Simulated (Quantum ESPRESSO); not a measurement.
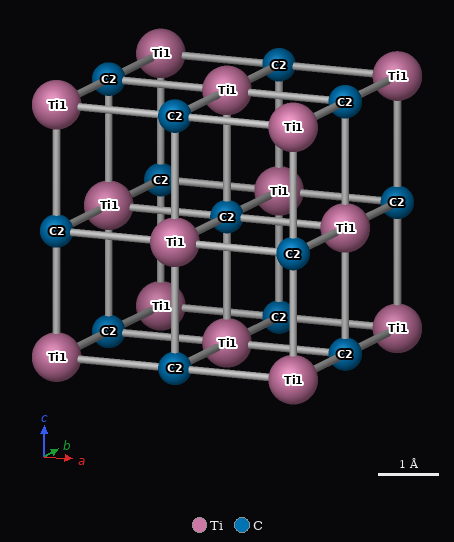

The structure (ball-and-stick view of the cell 4 times as large as that of the calculation, set on its symmetry axes, seen slightly off an axis; atoms are numbered from 1 in the order of the input). An atom can appear more than once, as a periodic image. Near neighbours in the periodic cell (some may lie outside the picture): Ti has 6 C at 2.17 Å; C has 6 Ti at 2.17 Å.

Electronic-structure run, with input and output: TiC (part 1 of 2)

TiC (2 atoms in the cell), computed with Kohn-Sham DFT of a periodic cell, PBEsol, PseudoDojo 0.4.1 SR PBEsol standard, no spin polarisation (Quantum ESPRESSO 7.5).

The structure derives from a Materials Project entry.

**The input**
```
&CONTROL
  calculation = 'scf'
  prefix = 'pwscf'
  outdir = './tmp'
  pseudo_dir = './pseudo'
  tprnfor = .true.
  tstress = .true.
  disk_io = 'low'
/
&SYSTEM
  ibrav = 0
  nat = 2
  ntyp = 2
  ecutwfc = 84
  nbnd = 14
  occupations = 'smearing'
  smearing = 'fd'
  degauss = 0.00367493
/
&ELECTRONS
  conv_thr = 4d-10
  electron_maxstep = 120
  mixing_beta = 0.5
/
ATOMIC_SPECIES
Ti    47.8670 Ti.upf
C     12.0110 C.upf
CELL_PARAMETERS bohr
   0.0000000000    4.0926154775    4.0926154775
   4.0926154775    0.0000000000    4.0926154775
   4.0926154775    4.0926154775    0.0000000000
ATOMIC_POSITIONS bohr
Ti     0.0000000000    0.0000000000    0.0000000000
C      4.0926154775    4.0926154775    4.0926154775
K_POINTS automatic
11 11 11 0 0 0
```

**File bands.in**
```
&CONTROL
  calculation = 'bands'
  prefix = 'pwscf'
  outdir = './tmp'
  pseudo_dir = './pseudo'
  disk_io = 'low'
  verbosity = 'high'
/
&SYSTEM
  ibrav = 0
  nat = 2
  ntyp = 2
  ecutwfc = 84
  nbnd = 14
  occupations = 'smearing'
  smearing = 'fd'
  degauss = 0.00367493
/
&ELECTRONS
  conv_thr = 1d-08
  electron_maxstep = 120
  mixing_beta = 0.5
  diago_full_acc = .true.
  startingwfc = 'random'
/
ATOMIC_SPECIES
Ti    47.8670 Ti.upf
C     12.0110 C.upf
CELL_PARAMETERS bohr
   0.0000000000    4.0926154775    4.0926154775
   4.0926154775    0.0000000000    4.0926154775
   4.0926154775    4.0926154775    0.0000000000
ATOMIC_POSITIONS bohr
Ti     0.0000000000    0.0000000000    0.0000000000
C      4.0926154775    4.0926154775    4.0926154775
K_POINTS crystal
60
 0.0000000000  0.0000000000  0.0000000000 1
 0.0625000000  0.0000000000  0.0625000000 1
 0.1250000000  0.0000000000  0.1250000000 1
 0.1875000000  0.0000000000  0.1875000000 1
 0.2500000000  0.0000000000  0.2500000000 1
 0.3125000000  0.0000000000  0.3125000000 1
 0.3750000000  0.0000000000  0.3750000000 1
 0.4375000000  0.0000000000  0.4375000000 1
 0.5000000000  0.0000000000  0.5000000000 1
 0.5000000000  0.0625000000  0.5625000000 1
 0.5000000000  0.1250000000  0.6250000000 1
 0.5000000000  0.1875000000  0.6875000000 1
 0.5000000000  0.2500000000  0.7500000000 1
 0.4375000000  0.3125000000  0.7500000000 1
 0.3750000000  0.3750000000  0.7500000000 1
 0.3375000000  0.3375000000  0.6750000000 1
 0.3000000000  0.3000000000  0.6000000000 1
 0.2625000000  0.2625000000  0.5250000000 1
 0.2250000000  0.2250000000  0.4500000000 1
 0.1875000000  0.1875000000  0.3750000000 1
 0.1500000000  0.1500000000  0.3000000000 1
 0.1125000000  0.1125000000  0.2250000000 1
 0.0750000000  0.0750000000  0.1500000000 1
 0.0375000000  0.0375000000  0.0750000000 1
 0.0000000000  0.0000000000  0.0000000000 1
 0.0625000000  0.0625000000  0.0625000000 1
 0.1250000000  0.1250000000  0.1250000000 1
 0.1875000000  0.1875000000  0.1875000000 1
 0.2500000000  0.2500000000  0.2500000000 1
 0.3125000000  0.3125000000  0.3125000000 1
 0.3750000000  0.3750000000  0.3750000000 1
 0.4375000000  0.4375000000  0.4375000000 1
 0.5000000000  0.5000000000  0.5000000000 1
 0.5250000000  0.4500000000  0.5250000000 1
 0.5500000000  0.4000000000  0.5500000000 1
 0.5750000000  0.3500000000  0.5750000000 1
 0.6000000000  0.3000000000  0.6000000000 1
 0.6250000000  0.2500000000  0.6250000000 1
 0.5833333333  0.2500000000  0.6666666667 1
 0.5416666667  0.2500000000  0.7083333333 1
 0.5000000000  0.2500000000  0.7500000000 1
 0.5000000000  0.2857142857  0.7142857143 1
 0.5000000000  0.3214285714  0.6785714286 1
 0.5000000000  0.3571428571  0.6428571429 1
 0.5000000000  0.3928571429  0.6071428571 1
 0.5000000000  0.4285714286  0.5714285714 1
 0.5000000000  0.4642857143  0.5357142857 1
 0.5000000000  0.5000000000  0.5000000000 1
 0.4821428571  0.4821428571  0.5357142857 1
 0.4642857143  0.4642857143  0.5714285714 1
 0.4464285714  0.4464285714  0.6071428571 1
 0.4285714286  0.4285714286  0.6428571429 1
 0.4107142857  0.4107142857  0.6785714286 1
 0.3928571429  0.3928571429  0.7142857143 1
 0.3750000000  0.3750000000  0.7500000000 1
 0.6250000000  0.2500000000  0.6250000000 1
 0.5937500000  0.1875000000  0.5937500000 1
 0.5625000000  0.1250000000  0.5625000000 1
 0.5312500000  0.0625000000  0.5312500000 1
 0.5000000000  0.0000000000  0.5000000000 1
```

Hardware: 2 threads of Arm Neoverse V2, 24 GiB of memory available, shared host.

Launched with:
```bash
OMP_NUM_THREADS=1 mpirun -n 2 pw.x -nk 2 -in pw.in > pw.out
OMP_NUM_THREADS=1 mpirun -n 2 pw.x -nk 2 -in bands.in > bands.out
```

**Log**
```
This program is part of the open-source Quantum ESPRESSO suite
     for quantum simulation of materials; please cite
         "P. Giannozzi et al., J. Phys.:Condens. Matter 21 395502 (2009);
         "P. Giannozzi et al., J. Phys.:Condens. Matter 29 465901 (2017);
         "P. Giannozzi et al., J. Chem. Phys. 152 154105 (2020);
          URL
     in publications or presentations arising from this work. More details at

     Message from routine setup:
     using ibrav=0 with symmetry is DISCOURAGED, use correct ibrav instead

     K-points division:     npool     =       2
     Subspace diagonalization in iterative solution of the eigenvalue problem:
     a serial algorithm will be used

     G-vector sticks info
     --------------------
     sticks:   dense  smooth     PW     G-vecs:    dense   smooth      PW
     Sum         769     769    241                14211    14211    2421

     Using Slab Decomposition

     bravais-lattice index     =            0
     lattice parameter (alat)  =       5.7878  a.u.
     unit-cell volume          =     137.0985 (a.u.)^3
     number of atoms/cell      =            2
     number of atomic types    =            2
     number of electrons       =        16.00
     number of Kohn-Sham states=           14
     kinetic-energy cutoff     =      84.0000  Ry
     charge density cutoff     =     336.0000  Ry
     scf convergence threshold =      4.0E-10
     mixing beta               =       0.5000
     number of iterations used =            8  plain     mixing
     Exchange-correlation= PBESOL
                           (   1   4  10   8   0   0   0)

     celldm(1)=   5.787832  celldm(2)=   0.000000  celldm(3)=   0.000000
     celldm(4)=   0.000000  celldm(5)=   0.000000  celldm(6)=   0.000000

     crystal axes: (cart. coord. in units of alat)
               a(1) = (   0.000000   0.707107   0.707107 )
               a(2) = (   0.707107   0.000000   0.707107 )
               a(3) = (   0.707107   0.707107   0.000000 )

     reciprocal axes: (cart. coord. in units 2 pi/alat)
               b(1) = ( -0.707107  0.707107  0.707107 )
               b(2) = (  0.707107 -0.707107  0.707107 )
               b(3) = (  0.707107  0.707107 -0.707107 )

     PseudoPot. # 1 for Ti read from file:
     Ti.upf
     Pseudo is Norm-conserving + core correction, Zval = 12.0
     Generated using ONCVPSP code by D. R. Hamann
     Using radial grid of 1586 points,  6 beta functions with:
                l(1) =   0
                l(2) =   0
                l(3) =   1
                l(4) =   1
                l(5) =   2
                l(6) =   2

     PseudoPot. # 2 for C  read from file:
     C.upf
     Pseudo is Norm-conserving + core correction, Zval =  4.0
     Generated using ONCVPSP code by D. R. Hamann
     Using radial grid of 1248 points,  4 beta functions with:
                l(1) =   0
                l(2) =   0
                l(3) =   1
                l(4) =   1

     atomic species   valence    mass     pseudopotential
     Ti               12.00    47.86700     Ti( 1.00)
     C                 4.00    12.01100     C ( 1.00)

     48 Sym. Ops., with inversion, found

   Cartesian axes

     site n.     atom                  positions (alat units)
         1        Ti     tau(   1) = (   0.0000000   0.0000000   0.0000000  )
         2        C      tau(   2) = (   0.7071068   0.7071068   0.7071068  )

     number of k points=    56  Fermi-Dirac smearing, width (Ry)=  0.0037
                       cart. coord. in units 2pi/alat
        k(    1) = (   0.0000000   0.0000000   0.0000000), wk =   0.0015026
        k(    2) = (   0.0642824   0.0642824  -0.0642824), wk =   0.0120210
        k(    3) = (   0.1285649   0.1285649  -0.1285649), wk =   0.0120210
        k(    4) = (   0.1928473   0.1928473  -0.1928473), wk =   0.0120210
        k(    5) = (   0.2571297   0.2571297  -0.2571297), wk =   0.0120210
        k(    6) = (   0.3214122   0.3214122  -0.3214122), wk =   0.0120210
        k(    7) = (   0.1285649   0.0000000  -0.0000000), wk =   0.0090158
        k(    8) = (   0.1928473   0.0642824  -0.0642824), wk =   0.0360631
        k(    9) = (   0.2571297   0.1285649  -0.1285649), wk =   0.0360631
        k(   10) = (   0.3214122   0.1928473  -0.1928473), wk =   0.0360631
        k(   11) = (   0.3856946   0.2571297  -0.2571297), wk =   0.0360631
        k(   12) = (  -0.2571297  -0.3856946   0.3856946), wk =   0.0360631
        k(   13) = (  -0.1928473  -0.3214122   0.3214122), wk =   0.0360631
        k(   14) = (  -0.1285649  -0.2571297   0.2571297), wk =   0.0360631
        k(   15) = (  -0.0642824  -0.1928473   0.1928473), wk =   0.0360631
        k(   16) = (  -0.0000000  -0.1285649   0.1285649), wk =   0.0180316
        k(   17) = (   0.2571297   0.0000000  -0.0000000), wk =   0.0090158
        k(   18) = (   0.3214122   0.0642824  -0.0642824), wk =   0.0360631
        k(   19) = (   0.3856946   0.1285649  -0.1285649), wk =   0.0360631
        k(   20) = (   0.4499770   0.1928473  -0.1928473), wk =   0.0360631
        k(   21) = (  -0.1928473  -0.4499770   0.4499770), wk =   0.0360631
        k(   22) = (  -0.1285649  -0.3856946   0.3856946), wk =   0.0360631
        k(   23) = (  -0.0642824  -0.3214122   0.3214122), wk =   0.0360631
        k(   24) = (   0.0000000  -0.2571297   0.2571297), wk =   0.0180316
        k(   25) = (   0.3856946   0.0000000  -0.0000000), wk =   0.0090158
        k(   26) = (   0.4499770   0.0642824  -0.0642824), wk =   0.0360631
        k(   27) = (   0.5142595   0.1285649  -0.1285649), wk =   0.0360631
        k(   28) = (  -0.1285649  -0.5142595   0.5142595), wk =   0.0360631
        k(   29) = (  -0.0642824  -0.4499770   0.4499770), wk =   0.0360631
        k(   30) = (  -0.0000000  -0.3856946   0.3856946), wk =   0.0180316
        k(   31) = (   0.5142595   0.0000000  -0.0000000), wk =   0.0090158
        k(   32) = (   0.5785419   0.0642824  -0.0642824), wk =   0.0360631
        k(   33) = (  -0.0642824  -0.5785419   0.5785419), wk =   0.0360631
        k(   34) = (  -0.0000000  -0.5142595   0.5142595), wk =   0.0180316
        k(   35) = (   0.6428243  -0.0000000   0.0000000), wk =   0.0090158
        k(   36) = (  -0.0000000  -0.6428243   0.6428243), wk =   0.0180316
        k(   37) = (   0.2571297   0.1285649   0.0000000), wk =   0.0360631
        k(   38) = (   0.3214122   0.1928473  -0.0642824), wk =   0.0721262
        k(   39) = (   0.3856946   0.2571297  -0.1285649), wk =   0.0721262
        k(   40) = (  -0.2571297  -0.3856946   0.5142595), wk =   0.0721262
        k(   41) = (   0.3856946   0.1285649  -0.0000000), wk =   0.0360631
        k(   42) = (   0.4499770   0.1928473  -0.0642824), wk =   0.0721262
        k(   43) = (  -0.1928473  -0.4499770   0.5785419), wk =   0.0721262
        k(   44) = (  -0.1285649  -0.3856946   0.5142595), wk =   0.0721262
        k(   45) = (  -0.0642824  -0.3214122   0.4499770), wk =   0.0721262
        k(   46) = (   0.0000000  -0.2571297   0.3856946), wk =   0.0360631
        k(   47) = (   0.5142595   0.1285649   0.0000000), wk =   0.0360631
        k(   48) = (  -0.1285649  -0.5142595   0.6428243), wk =   0.0721262
        k(   49) = (  -0.0642824  -0.4499770   0.5785419), wk =   0.0721262
        k(   50) = (   0.0000000  -0.3856946   0.5142595), wk =   0.0360631
        k(   51) = (  -0.0642824  -0.5785419   0.7071068), wk =   0.0360631
        k(   52) = (  -0.0000000  -0.5142595   0.6428243), wk =   0.0360631
        k(   53) = (  -0.1928473  -0.4499770   0.7071068), wk =   0.0360631
        k(   54) = (  -0.1285649  -0.3856946   0.6428243), wk =   0.0721262
        k(   55) = (  -0.0642824  -0.4499770   0.7071068), wk =   0.0360631
        k(   56) = (   0.0000000  -0.3856946   0.6428243), wk =   0.0360631

     Dense  grid:    14211 G-vectors     FFT dimensions: (  36,  36,  36)

     Initial potential from superposition of free atoms

     starting charge      15.9985, renormalised to      16.0000
     Starting wfcs are   14 randomized atomic wfcs

     Self-consistent Calculation

     iteration #  1     ecut=    84.00 Ry     beta= 0.50
     Davidson diagonalization with overlap
     ethr =  1.00E-02,  avg # of iterations =  3.9

     total energy              =    -130.41729603 Ry
     estimated scf accuracy    <       0.75681455 Ry

     iteration #  2     ecut=    84.00 Ry     beta= 0.50
     Davidson diagonalization with overlap
     ethr =  4.73E-03,  avg # of iterations =  2.1

     total energy              =    -130.56209039 Ry
     estimated scf accuracy    <       1.10160848 Ry

     iteration #  3     ecut=    84.00 Ry     beta= 0.50
     Davidson diagonalization with overlap
     ethr =  4.73E-03,  avg # of iterations =  1.2

     total energy              =    -130.74642723 Ry
     estimated scf accuracy    <       0.00984770 Ry

     iteration #  4     ecut=    84.00 Ry     beta= 0.50
     Davidson diagonalization with overlap
     ethr =  6.15E-05,  avg # of iterations =  2.4

     total energy              =    -130.74684864 Ry
     estimated scf accuracy    <       0.00296798 Ry

     iteration #  5     ecut=    84.00 Ry     beta= 0.50
     Davidson diagonalization with overlap
     ethr =  1.85E-05,  avg # of iterations =  2.3

     total energy              =    -130.74747041 Ry
     estimated scf accuracy    <       0.00032652 Ry

     iteration #  6     ecut=    84.00 Ry     beta= 0.50
     Davidson diagonalization with overlap
     ethr =  2.04E-06,  avg # of iterations =  2.2

     total energy              =    -130.74743081 Ry
     estimated scf accuracy    <       0.00010773 Ry

     iteration #  7     ecut=    84.00 Ry     beta= 0.50
     Davidson diagonalization with overlap
     ethr =  6.73E-07,  avg # of iterations =  2.0

     total energy              =    -130.74745538 Ry
     estimated scf accuracy    <       0.00000477 Ry

     iteration #  8     ecut=    84.00 Ry     beta= 0.50
     Davidson diagonalization with overlap
     ethr =  2.98E-08,  avg # of iterations =  2.0

     total energy              =    -130.74745622 Ry
     estimated scf accuracy    <       0.00000027 Ry

     iteration #  9     ecut=    84.00 Ry     beta= 0.50
     Davidson diagonalization with overlap
     ethr =  1.71E-09,  avg # of iterations =  2.0

     total energy              =    -130.74745625 Ry
     estimated scf accuracy    <          5.4E-09 Ry

     iteration # 10     ecut=    84.00 Ry     beta= 0.50
     Davidson diagonalization with overlap
     ethr =  3.39E-11,  avg # of iterations =  3.1

     total energy              =    -130.74745625 Ry
     estimated scf accuracy    <       0.00000002 Ry

     iteration # 11     ecut=    84.00 Ry     beta= 0.50
     Davidson diagonalization with overlap
     ethr =  3.39E-11,  avg # of iterations =  2.4

     End of self-consistent calculation

          k = 0.0000 0.0000 0.0000 (  1807 PWs)   bands (ev):
```

Time and hardware: the PBEsol band structure behind this (2 atoms in its input) needed 23 s (wall time) on 2 MPI ranks of Arm Neoverse V2. The machine was shared with other jobs.
